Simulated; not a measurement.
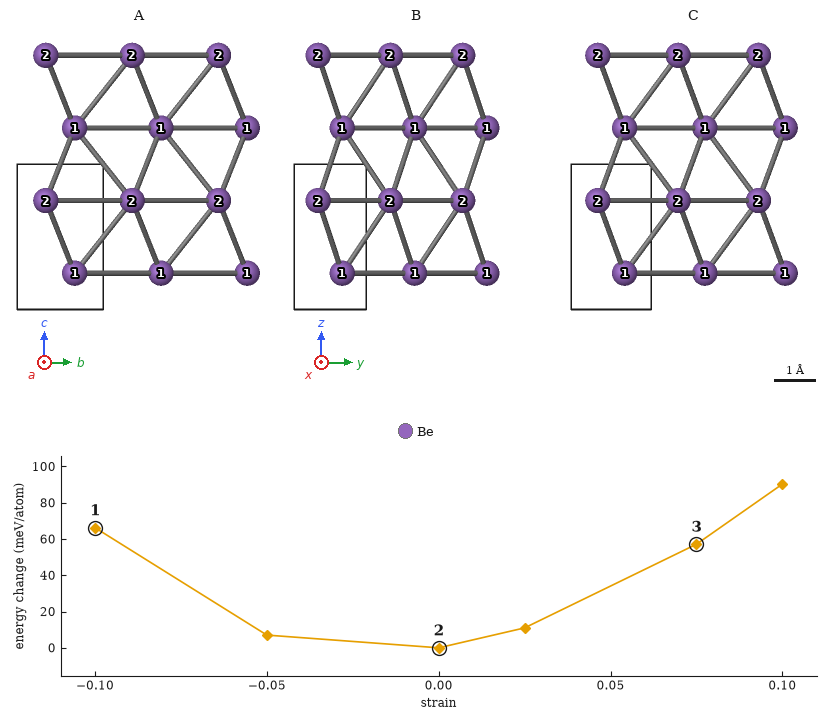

Energy scan for crystalline Be (P6_3/mmc), in which the cell is strained along y alone, with the atoms kept at their fractional coordinates. x, y and z are the Cartesian axes of the input. The frames are shuffled; the numbered points of the plot belong to them. A ball-and-stick model of the cell of the calculation, repeated 2 × 3 × 2 with one cell outlined, seen along the a axis.

These are results of an electronic-structure code, DFT r2SCAN, scalar-relativistic, plane waves, PAW, not measurements. (plane-wave cutoff 500 eV; k-point mesh 24 × 24 × 14; occupations gaussian; smearing width 0.15 eV; no spin polarisation). Energies (free energies at the smearing named) are counted from the cell as listed in its source, which wasn't relaxed.

**Match the frames to the points.**

Point 1 is frame B (the strain −0.10, 66.2 meV/atom); 2 is frame C (the strain 0.00, 0.0 meV/atom); 3 is frame A (the strain 0.075, 57.1 meV/atom). The lowest computed point lies at the strain 0.00 (0.0 meV/atom). The end points stand at 66.2 meV/atom (−0.10) and 90.3 meV/atom (0.10). The unrelaxed reference is under a pressure of −4.8 GPa, which tilts the curve. The distortion takes the space group from P6_3/mmc to Cmcm. At the strain −0.10 the cell of the drawing goes b 2.300 → 2.129 Å, γ 120.0° → 122.7°.

Timing: 6 of the runs behind this (r2SCAN single point; inputs of 2 atoms) took 7.4 to 21 s of wall time each (median 20 s), on one thread (processor not recorded). Launch command: `dft run input.yaml --threads 1 --pin off --max-ram 1228MiB --backend cpu --events-out ev --progress --plain --runs-dir out`. The program was a development build.
